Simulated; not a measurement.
# TiAl (P-6m2): reference runs

Reference runs on TiAl: the cell as given and a disturbed copy, and energy against volume gives the equilibrium volume and stiffness.

Everything below comes from runs of the program. Logs are shortened: lines on timing, memory, paths and dates and some standing lists are left out, and cuts for length are marked.

## Step 1: The crystal as given

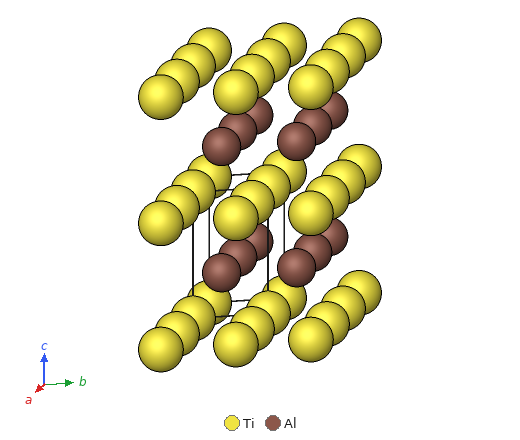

The structure, seen slightly off an axis (titanium yellow, aluminium brown).

The cell comes from a database or a generator and needn't be the stable form of this composition.

## Step 2: Single point, PBE

Input file input.yaml:

```yaml
crystal:
  lattice:
    - [2.8672622327, 0.0, 0.0]
    - [-1.4336311163, 2.4831219328, 0.0]
    - [0.0, 0.0, 4.678083]
  atoms:
    - { symbol: Ti, position: [0.0, 0.0, 0.0] }
    - { symbol: Al, position: [0.3333333333, 0.6666666667, 0.5] }
hamiltonian:
  xc: pbe
  pseudopotentials: { kind: paw }
kpoints:
  mp_grid: { grid: [11, 11, 6] }
scf:
  occupations: { method: fermi_dirac, width: 0.05 }
output:
  forces: true
  stress: true
  eigenvalues: true
```

Potentials or basis: built-in PAW.

Launch:

```bash
$ dft run input.yaml --threads 2 --pin off --max-ram 5120MiB --backend cpu --events-out ev --progress --plain --runs-dir out
```

The log of the run:

```text
Warning: RAYON_NUM_THREADS=2 ignored (pool sized by the plan → 2); use --threads N
Engine: dft, aarch64-unknown-linux-gnu
Pseudopotentials: kind: paw
Pseudopotential: Ti, paw, valence charge 12, recommended cutoff 420 eV (normal), Ti.paw
Pseudopotential: Al, paw, valence charge 3, recommended cutoff 420 eV (normal), Al.paw
Functional definition: PBE
  parameter kappa = 0.804
  parameter beta = 0.06672455060314922
  exchange = pbe_x(kappa = kappa, mu = beta*pi^2/3)
  correlation = pbe_c(beta = beta)
Crystal: 2 atoms, lattice volume = 33.307 Å³
Basis set: ecut = 420 eV, 663 PW (Γ), exchange–correlation on 40×40×64 points (8 copies of the dense FFT grid, shifted against one another)
Bands: 12, of which v1, the nominal top of the filled ones, is band 8 counted from 1 (7 counted from 0)
Symmetry: 12 space group operations
Space group: P-6m2 (ITA 187), of the structure as read, at distance tolerance 3.2e-5 Å
k-points: 64 of 726 (time reversal used)
Non-local potential: Ti, projectors of the file, l = 0: 3, l = 1: 2, l = 2: 3, l = 3: 1
Non-local potential: Al, projectors of the file, l = 0: 2, l = 1: 2, l = 2: 1
PAW form: soft (Blöchl's): semilocal exchange-correlation on the pseudo side does not see the compensation charge
PAW one-centre angular grid: Ti, 590 points (default); XC on 64 Gauss nodes
PAW one-centre angular grid: Al, 110 points (default); XC on 64 Gauss nodes
Initial density: superposition of atomic densities (neutral atoms: chi_scale 0, normalization atom), corrected by the library's trained network
Initial wavefunctions: pseudopotential atomic-orbital guess
Functional: x = pbe(κ = 0.804, μ = 0.2195149727645171), c = pbe(β = 0.06672455060314922)
SCF iter   1: F=—  HF=-3037.682802 eV  |F-HF|=—  |Δ(HF+E_count)|=         —  Δρ=6.54e-3  dr2=3.05e-2  ethr=1.77e-3  ⟨swp⟩=5.0  Hψ=3941  notcnv=0
preconditioner: auto → none  [metal: Δε(μ)=0.016 eV  Ē_g=5.119 eV  σ=0.050 eV  W_gap=0.08  n_scr=2 (ndim 8)  ℏωp=17.0 eV  f_vac=0.000  D(μ)=2.85/eV (n_scr^D=34)  sad-step TF]
SCF iter   2: F=—  HF=-3037.680727 eV  |F-HF|=—  |Δ(HF+E_count)|=   2.08e-3  Δρ=4.99e-3  dr2=2.00e-2  ethr=2.04e-4  ⟨swp⟩=1.0  Hψ=1280  notcnv=0
SCF iter   3: F=—  HF=-3037.677628 eV  |F-HF|=—  |Δ(HF+E_count)|=   3.10e-3  Δρ=1.07e-3  dr2=5.97e-4  ethr=1.33e-4  ⟨swp⟩=2.1  Hψ=1134  notcnv=0
SCF iter   4: F=—  HF=-3037.677491 eV  |F-HF|=—  |Δ(HF+E_count)|=   1.37e-4  Δρ=3.00e-4  dr2=2.52e-5  ethr=3.98e-6  ⟨swp⟩=2.3  Hψ=1036  notcnv=0
SCF iter   5: F=—  HF=-3037.677484 eV  |F-HF|=—  |Δ(HF+E_count)|=   6.67e-6  Δρ=7.25e-5  dr2=6.97e-7  ethr=1.68e-7  ⟨swp⟩=2.6  Hψ=1149  notcnv=0
SCF iter   6: F=-3037.677485 eV  HF=-3037.677485 eV  |F-HF|=2.16e-9  |Δ(HF+E_count)|=   5.78e-7  Δρ=9.79e-6  dr2=1.76e-8  ethr=6.67e-10  ⟨swp⟩=5.0  Hψ=3225  notcnv=0
SCF 1 converged in 6 iterations: F = -3037.677485 eV  dr2 = 1.76e-8
SCF converged after 6 iterations
Free energy (F): -3037.677485 eV
Harris-Foulkes:  -3037.677485 eV  (|F-HF|=2.16e-9)
Internal energy: -3037.653894 eV  (E = F + TS)
E sigma→0 (E₀):  -3037.665689 eV
Entropy (-TS):   -0.023591 eV (-11.796 meV/atom)
Fermi energy:    10.430465 eV
--- Per-component energies (eV) ---
  E_band       = -169.813882
  E_kinetic    = 295.421787
  E_local      = -1156.337841  (includes V_loc(G=0)·N_el)
  E_nonlocal   = 18.581903
  E_hartree    = 499.176076
  E_xc         = -137.417378
  E_vxc        = -151.178861  (∫ρ·V_xc dr)
  E_paw        = -1515.095059  (= ΣΔE_a)
  E_vpaw       = -174.655966  (= ΣTr[D̂ρ^β])
  E_aug_tail   = 0.000112  (compensation charges beyond the density's cutoff)
  E_ewald      = -1041.983494
  E_smearing   = -0.023591  (= −TS)
  E_closure    = -0.000000  (closes the sum)
  Σ components = -3037.677485   (vs F -3037.677485, Δ=0.00e0)
--- Forces (eV/Å), atoms counted from 1 ---
  atom   1  Ti    -0.00000000     0.00000000     0.00000000
  atom   2  Al     0.00000000     0.00000000    -0.00000000
  max |Σ_I F_I| component: 4.51e-17 eV/Å
--- Stress (GPa, compression-positive) ---
        0.893334      -0.000000       0.000000
       -0.000000       0.893334       0.000000
        0.000000       0.000000      -0.999505
  P = ⅓ Tr σ = 0.2624 GPa (2.624 kbar)
--- Band table (eV; the first three rows and the last of 64) ---
  k-point 0: bands = ["-46.0467", "-22.3741", "-21.9610", "-21.9610", "1.5371", "8.1558", "8.6221", "11.7245", "11.7245", "13.2228", "13.2228", "14.3552"]
  k-point 1: bands = ["-46.0467", "-22.3752", "-21.9610", "-21.9610", "1.7063", "7.0320", "9.3973", "11.7276", "11.7276", "13.2040", "13.2040", "14.9220"]
  k-point 2: bands = ["-46.0467", "-22.3774", "-21.9609", "-21.9609", "2.1321", "5.7824", "9.8822", "11.7338", "11.7338", "13.1670", "13.1670", "16.2745"]
  k-point 63: bands = ["-45.9404", "-22.4140", "-22.3012", "-22.2715", "7.9575", "8.7241", "9.7165", "10.1337", "10.4630", "11.6814", "13.7094", "15.0534"]
```

It took 1.3 s on 2 threads of Arm Neoverse V1, shared host; peak memory 0.31 GiB.

Results:

- Free energy: -3037.6775 eV
- Pressure: 0.3 GPa
- Band gap on the k mesh: none (metal or under the smearing width)

Levels at points of the mesh, in eV from the Fermi level:
```tsv
k point	band 4	band 5	band 6	band 7	band 8	band 9	band 10	band 11
(0.00, 0.00, 0.00)	-32.39	-8.89	-2.27	-1.81	1.29	1.29	2.79	2.79
(0.00, 0.00, -0.50)	-32.39	-8.00	-5.24	-0.41	1.31	1.31	2.72	2.72
```

## Step 3: Single point, PBE (atoms moved at random, drawn with an rms of 0.05 Å)

Edit input.yaml of step 2 so:

```diff
@@ -6,4 +6,4 @@
   atoms:
-    - { symbol: Ti, position: [0.0, 0.0, 0.0] }
-    - { symbol: Al, position: [0.3333333333, 0.6666666667, 0.5] }
+    - { symbol: Ti, position: [-0.009755, 0.004856, 0.01131] }
+    - { symbol: Al, position: [0.348123, 0.662687, 0.516325] }
 hamiltonian:
```

Potentials or basis: built-in PAW.

Launch:

```bash
$ dft run input.yaml --threads 2 --pin off --max-ram 5120MiB --backend cpu --events-out ev --progress --plain --runs-dir out
```

It took 6.7 s on 2 threads of Arm Neoverse V1, shared host; peak memory 0.46 GiB.

Results (log left out):

- Free energy: -3037.6687 eV
- Pressure: 0.3 GPa
- Largest force: 0.225 eV/Å
- Band gap on the k mesh: none (metal or under the smearing width)

Forces on the atoms (eV/Å):
```
Ti   0.153 -0.027  0.163
Al  -0.153  0.027 -0.163
```

Stress tensor (GPa, compression positive):
```
 0.53  1.32  0.07
 1.32  1.29 -0.01
 0.07 -0.01 -0.77
```

Levels at points of the mesh, in eV from the Fermi level:
```tsv
k point	band 6	band 7	band 8	band 9	band 10	band 11
(0.00, 0.00, 0.00)	-2.28	-1.81	1.29	1.30	2.77	2.81
(0.00, 0.00, -0.50)	-5.24	-0.41	1.30	1.31	2.70	2.73
```

## Step 4: Single point, PBE, 15.65 Å³/atom (volume scaled by 0.94)

Input file input.yaml:

```yaml
crystal:
  lattice:
    - [2.8087302532, 0.0, 0.0]
    - [-1.4043651265, 2.4324317516, 0.0]
    - [0.0, 0.0, 4.5825851222]
  atoms:
    - { symbol: Ti, position: [0.0, 0.0, 0.0] }
    - { symbol: Al, position: [0.3333333333, 0.6666666667, 0.5] }
hamiltonian:
  xc: pbe
  pseudopotentials: { kind: paw }
kpoints:
  mp_grid: { grid: [11, 11, 6] }
scf:
  occupations: { method: fermi_dirac, width: 0.05 }
output:
  forces: true
  stress: true
  eigenvalues: true
  write_density: true
  write_potential: true
  elf: true
  volumetric_format: npy
```

Launch:

```bash
$ dft run input.yaml --threads 2 --pin off --max-ram 5120MiB --backend cpu --events-out ev --progress --plain --runs-dir out
```

It took 1.8 s on 2 threads of Arm Neoverse V1, shared host; peak memory 0.32 GiB.

It converged, with:

* Free energy: -3037.6302 eV
* Pressure: 7.7 GPa
* Band gap on the k mesh: none (metal or under the smearing width)

## Step 5: Single point, PBE, 15.99 Å³/atom (volume scaled by 0.96)

Input file input.yaml:

```yaml
crystal:
  lattice:
    - [2.8285106954, 0.0, 0.0]
    - [-1.4142553477, 2.4495621171, 0.0]
    - [0.0, 0.0, 4.6148579117]
  atoms:
    - { symbol: Ti, position: [0.0, 0.0, 0.0] }
    - { symbol: Al, position: [0.3333333333, 0.6666666667, 0.5] }
hamiltonian:
  xc: pbe
  pseudopotentials: { kind: paw }
kpoints:
  mp_grid: { grid: [11, 11, 6] }
scf:
  occupations: { method: fermi_dirac, width: 0.05 }
output:
  forces: true
  stress: true
  eigenvalues: true
```

Potentials or basis: built-in PAW.

Launch:

```bash
$ dft run input.yaml --threads 2 --pin off --max-ram 5120MiB --backend cpu --events-out ev --progress --plain --runs-dir out
```

The log of the run:

```text
Warning: RAYON_NUM_THREADS=2 ignored (pool sized by the plan → 2); use --threads N
[... 9 set-up lines as earlier in the session ...]
Crystal: 2 atoms, lattice volume = 31.975 Å³
Basis set: ecut = 420 eV, 615 PW (Γ), exchange–correlation on 40×40×64 points (8 copies of the dense FFT grid, shifted against one another)
Bands: 12, of which v1, the nominal top of the filled ones, is band 8 counted from 1 (7 counted from 0)
[... 2 set-up lines as earlier in the session ...]
k-points: 64 of 726 (time reversal used)
[... 8 set-up lines as earlier in the session ...]
SCF iter   1: F=—  HF=-3037.662944 eV  |F-HF|=—  |Δ(HF+E_count)|=         —  Δρ=7.22e-3  dr2=3.62e-2  ethr=1.77e-3  ⟨swp⟩=5.0  Hψ=3958  notcnv=0
preconditioner: auto → none  [metal: Δε(μ)=0.012 eV  Ē_g=5.300 eV  σ=0.050 eV  W_gap=0.06  n_scr=2 (ndim 8)  ℏωp=17.4 eV  f_vac=0.000  D(μ)=2.74/eV (n_scr^D=34)  sad-step TF]
SCF iter   2: F=—  HF=-3037.660455 eV  |F-HF|=—  |Δ(HF+E_count)|=   2.49e-3  Δρ=5.56e-3  dr2=2.41e-2  ethr=2.41e-4  ⟨swp⟩=1.0  Hψ=1280  notcnv=0
SCF iter   3: F=—  HF=-3037.656533 eV  |F-HF|=—  |Δ(HF+E_count)|=   3.92e-3  Δρ=1.13e-3  dr2=6.62e-4  ethr=1.60e-4  ⟨swp⟩=2.1  Hψ=1140  notcnv=0
SCF iter   4: F=—  HF=-3037.656409 eV  |F-HF|=—  |Δ(HF+E_count)|=   1.25e-4  Δρ=3.22e-4  dr2=2.92e-5  ethr=4.41e-6  ⟨swp⟩=2.2  Hψ=1025  notcnv=0
SCF iter   5: F=—  HF=-3037.656388 eV  |F-HF|=—  |Δ(HF+E_count)|=   2.09e-5  Δρ=7.72e-5  dr2=6.30e-7  ethr=1.95e-7  ⟨swp⟩=2.3  Hψ=1074  notcnv=0
SCF iter   6: F=-3037.656388 eV  HF=-3037.656388 eV  |F-HF|=2.27e-9  |Δ(HF+E_count)|=   5.86e-7  Δρ=1.19e-5  dr2=2.41e-8  ethr=6.67e-10  ⟨swp⟩=5.0  Hψ=3259  notcnv=0
SCF 1 converged in 6 iterations: F = -3037.656388 eV  dr2 = 2.41e-8
SCF converged after 6 iterations
Free energy (F): -3037.656388 eV
Harris-Foulkes:  -3037.656388 eV  (|F-HF|=2.27e-9)
Internal energy: -3037.633844 eV  (E = F + TS)
E sigma→0 (E₀):  -3037.645116 eV
Entropy (-TS):   -0.022545 eV (-11.272 meV/atom)
Fermi energy:    10.968817 eV
--- Per-component energies (eV) ---
  E_band       = -161.400846
  E_kinetic    = 297.188259
  E_local      = -1137.545820  (includes V_loc(G=0)·N_el)
  E_nonlocal   = 18.794246
  E_hartree    = 493.598301
  E_xc         = -138.057810
  E_vxc        = -152.030649  (∫ρ·V_xc dr)
  E_paw        = -1515.352136  (= ΣΔE_a)
  E_vpaw       = -175.007733  (= ΣTr[D̂ρ^β])
  E_aug_tail   = 0.000131  (compensation charges beyond the density's cutoff)
  E_ewald      = -1056.259014
  E_smearing   = -0.022545  (= −TS)
  E_closure    = -0.000000  (closes the sum)
  Σ components = -3037.656388   (vs F -3037.656388, Δ=0.00e0)
--- Forces (eV/Å), atoms counted from 1 ---
  atom   1  Ti     0.00000000    -0.00000000     0.00000000
  atom   2  Al     0.00000000     0.00000000    -0.00000000
  max |Σ_I F_I| component: 4.57e-17 eV/Å
--- Stress (GPa, compression-positive) ---
        5.341104       0.000000       0.000000
        0.000000       5.341104      -0.000000
        0.000000      -0.000000       4.207282
  P = ⅓ Tr σ = 4.9632 GPa (49.632 kbar)
--- Band table (eV; the first three rows and the last of 64) ---
  k-point 0: bands = ["-45.4138", "-21.7512", "-21.2921", "-21.2921", "1.8729", "8.6481", "9.1351", "12.3123", "12.3123", "13.9002", "13.9002", "15.0987"]
  k-point 1: bands = ["-45.4138", "-21.7527", "-21.2921", "-21.2921", "2.0496", "7.5190", "9.9016", "12.3154", "12.3154", "13.8799", "13.8799", "15.6672"]
  k-point 2: bands = ["-45.4137", "-21.7555", "-21.2920", "-21.2920", "2.4943", "6.2433", "10.3860", "12.3217", "12.3217", "13.8400", "13.8400", "17.0022"]
  k-point 63: bands = ["-45.2884", "-21.8087", "-21.6799", "-21.6319", "8.4069", "9.2156", "10.2471", "10.6477", "11.0138", "12.2653", "14.3856", "15.9061"]
```

Run time: 1.3 s. Hardware: 2 threads of Arm Neoverse V1, shared host; peak memory 0.31 GiB.

What came out:

```yaml
Free_energy: -3037.6564 eV
Pressure: 5.0 GPa
Band_gap_on_the_k_mesh: none (metal or under the smearing width)
```

## Step 6: Single point, PBE, 16.32 Å³/atom (volume scaled by 0.98)

Edit input.yaml of step 5 so:

```diff
@@ -2,5 +2,5 @@
   lattice:
-    - [2.8285106954, 0.0, 0.0]
-    - [-1.4142553477, 2.4495621171, 0.0]
-    - [0.0, 0.0, 4.6148579117]
+    - [2.8480182822, 0.0, 0.0]
+    - [-1.424009141, 2.4664561828, 0.0]
+    - [0.0, 0.0, 4.6466855238]
   atoms:
@@ -19 +19,5 @@
   eigenvalues: true
+  write_density: true
+  write_potential: true
+  elf: true
+  volumetric_format: npy
```

Potentials or basis: built-in PAW.

Launch:

```bash
$ dft run input.yaml --threads 2 --pin off --max-ram 5120MiB --backend cpu --events-out ev --progress --plain --runs-dir out
```

Wall time 1.8 s (2 threads of Arm Neoverse V1, shared host); peak memory 0.32 GiB.

It converged, with:

```yaml
Free_energy: -3037.6718 eV
Pressure: 2.5 GPa
Band_gap_on_the_k_mesh: none (metal or under the smearing width)
```

## Step 7: Single point, PBE, 16.65 Å³/atom

Input file input.yaml:

```yaml
crystal:
  lattice:
    - [2.8672622327, 0.0, 0.0]
    - [-1.4336311163, 2.4831219328, 0.0]
    - [0.0, 0.0, 4.678083]
  atoms:
    - { symbol: Ti, position: [0.0, 0.0, 0.0] }
    - { symbol: Al, position: [0.3333333333, 0.6666666667, 0.5] }
hamiltonian:
  xc: pbe
  pseudopotentials: { kind: paw }
kpoints:
  mp_grid: { grid: [11, 11, 6] }
scf:
  occupations: { method: fermi_dirac, width: 0.05 }
output:
  forces: true
  stress: true
  eigenvalues: true
```

Launch:

```bash
$ dft run input.yaml --threads 2 --pin off --max-ram 5120MiB --backend cpu --events-out ev --progress --plain --runs-dir out
```

Wall time 1.4 s (2 threads of Arm Neoverse V1, shared host); peak memory 0.31 GiB.

Results (log left out):

```yaml
Free_energy: -3037.6775 eV
Pressure: 0.3 GPa
Band_gap_on_the_k_mesh: none (metal or under the smearing width)
```

## Step 8: Single point, PBE, 16.99 Å³/atom (volume scaled by 1.02)

Edit input.yaml of step 7 so:

```diff
@@ -2,5 +2,5 @@
   lattice:
-    - [2.8672622327, 0.0, 0.0]
-    - [-1.4336311163, 2.4831219328, 0.0]
-    - [0.0, 0.0, 4.678083]
+    - [2.8862512777, 0.0, 0.0]
+    - [-1.4431256388, 2.4995669282, 0.0]
+    - [0.0, 0.0, 4.709064585]
   atoms:
```

Launch:

```bash
$ dft run input.yaml --threads 2 --pin off --max-ram 5120MiB --backend cpu --events-out ev --progress --plain --runs-dir out
```

Run time: 1.4 s. Hardware: 2 threads of Arm Neoverse V1, shared host; peak memory 0.31 GiB.

Results (log left out):

```
Free energy            : -3037.6743 eV
Pressure               : -1.8 GPa
Band gap on the k mesh : none (metal or under the smearing width)
```

## Step 9: Single point, PBE, 17.32 Å³/atom (volume scaled by 1.04)

Edit input.yaml of step 8 so:

```diff
@@ -2,5 +2,5 @@
   lattice:
-    - [2.8862512777, 0.0, 0.0]
-    - [-1.4431256388, 2.4995669282, 0.0]
-    - [0.0, 0.0, 4.709064585]
+    - [2.9049936943, 0.0, 0.0]
+    - [-1.4524968471, 2.515798337, 0.0]
+    - [0.0, 0.0, 4.7396437833]
   atoms:
```

Potentials or basis: built-in PAW.

Launch:

```bash
$ dft run input.yaml --threads 2 --pin off --max-ram 5120MiB --backend cpu --events-out ev --progress --plain --runs-dir out
```

Wall time 1.4 s (2 threads of Arm Neoverse V1, shared host); peak memory 0.31 GiB.

Results (log left out):

```yaml
Free_energy: -3037.6630 eV
Pressure: -3.6 GPa
Band_gap_on_the_k_mesh: none (metal or under the smearing width)
```

## Step 10: Single point, PBE, 17.65 Å³/atom (volume scaled by 1.06)

Edit input.yaml of step 9 so:

```diff
@@ -2,5 +2,5 @@
   lattice:
-    - [2.9049936943, 0.0, 0.0]
-    - [-1.4524968471, 2.515798337, 0.0]
-    - [0.0, 0.0, 4.7396437833]
+    - [2.9234973377, 0.0, 0.0]
+    - [-1.4617486688, 2.5318229623, 0.0]
+    - [0.0, 0.0, 4.7698334112]
   atoms:
```

Launch:

```bash
$ dft run input.yaml --threads 2 --pin off --max-ram 5120MiB --backend cpu --events-out ev --progress --plain --runs-dir out
```

Wall time 1.4 s (2 threads of Arm Neoverse V1, shared host); peak memory 0.31 GiB.

Results (log left out):

```
Free energy            : -3037.6444 eV
Pressure               : -5.3 GPa
Band gap on the k mesh : none (metal or under the smearing width)
```

## Step 11: Equation of state, PBE

This step only gathers the single runs of the series.

What came out:

```
Equilibrium volume                        : 16.69 Å³/atom
Bulk modulus at fixed shape and positions : 106 GPa
Pressure derivative of the bulk modulus   : 3.8
```

Energy against volume, from the lowest point:
| volume (Å³/atom) | energy (meV/atom) |
| --- | --- |
| 15.654 | 23.64 |
| 15.987 | 10.55 |
| 16.320 | 2.83 |
| 16.653 | 0.00 |
| 16.986 | 1.61 |
| 17.320 | 7.24 |
| 17.653 | 16.53 |

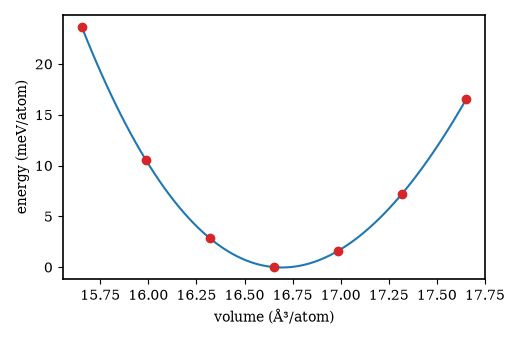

Energy against volume with the fitted curve.

Caveat: the cell was scaled at fixed shape and fractional positions, which overstates the stiffness of a crystal with free parameters, most of all of layers and chains.

## Step 12: Overview

| task | cell | gap on the mesh (eV) | pressure (GPa) |
| --- | --- | --- | --- |
| single point | as given | none | 0.3 |
| single point | atoms moved at random, drawn with an rms of 0.05 Å | none | 0.3 |
| equation of state | as given | - | - |

Alike in all rows: level PBE; potentials or basis built-in PAW; no spin polarisation; k mesh 11 × 11 × 6; cutoff (eV) 420; smearing fermi-dirac 0.05 eV.

Caveats: the cell was scaled at fixed shape and fractional positions, which overstates the stiffness of a crystal with free parameters, most of all of layers and chains (some runs).

Total energies depend on the potentials used, so only differences within one code and one set of settings carry meaning.
